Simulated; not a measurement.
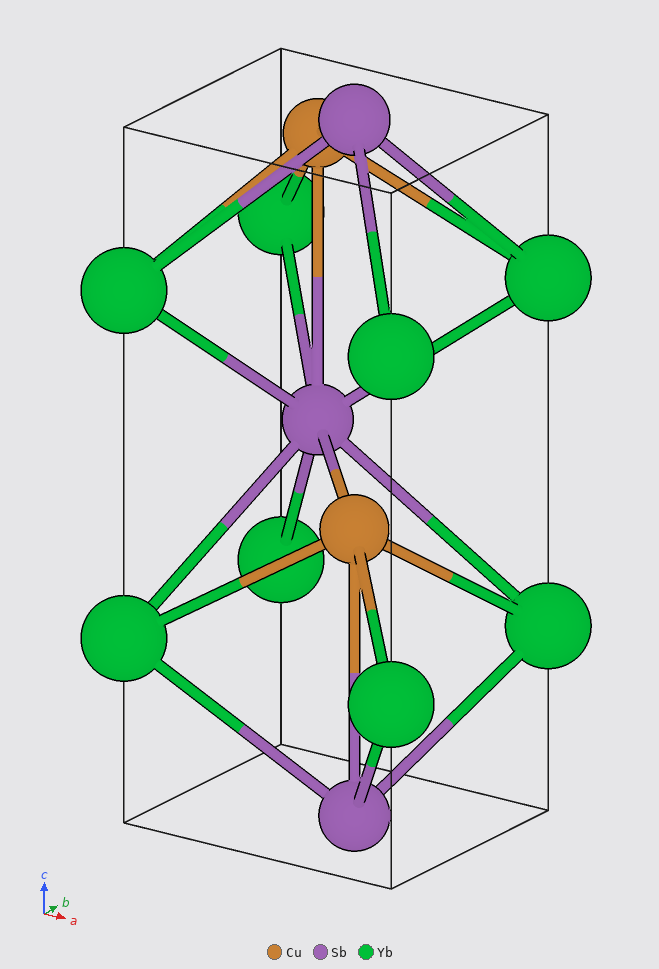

Shown here is a ball-and-stick view of the crystal, taken slightly off an axis. The conventional unit cell is outlined; an atom on or near a face, edge or corner is repeated at each equivalent position.

The cell is given by a = 4.52 Å, b = 4.52 Å, c = 7.48 Å, α = 90.00°, β = 90.00°, γ = 120.00°.

A stick is drawn for Cu–Sb up to 3.39 Å, Cu–Yb up to 3.39 Å, Sb–Yb up to 3.93 Å (cut-off distances).

Q: What composition does the cell have?

A: YbCuSb. The cell holds 2 Yb, 2 Cu, 2 Sb, counting shared atoms by their share.

Q: Give the space group.

A: P6_3mc (No. 186), with Cu on 2b, Sb on 2b and Yb on 2a.

Q: What extended units do the bonds make?

A: The bonds build a three-dimensional framework.

The initial geometry was a structure listed in the Materials Project. Earlier steps of the study, as a rule a relaxation of our own, may have changed the cell and positions, so they can lie some per cent off the listed ones. It was run through an electronic-structure code as a DFT input.

The PBE single point behind this (6 atoms in its input) took 3.8 s (wall time) on 8 threads of Arm Neoverse V1, with a peak memory of 0.76 GiB. The command was `dft run input.yaml --threads 8 --pin off --max-ram 14336MiB --backend cpu --events-out ev --progress --plain --runs-dir out`. The host was shared, and the program was a development build.
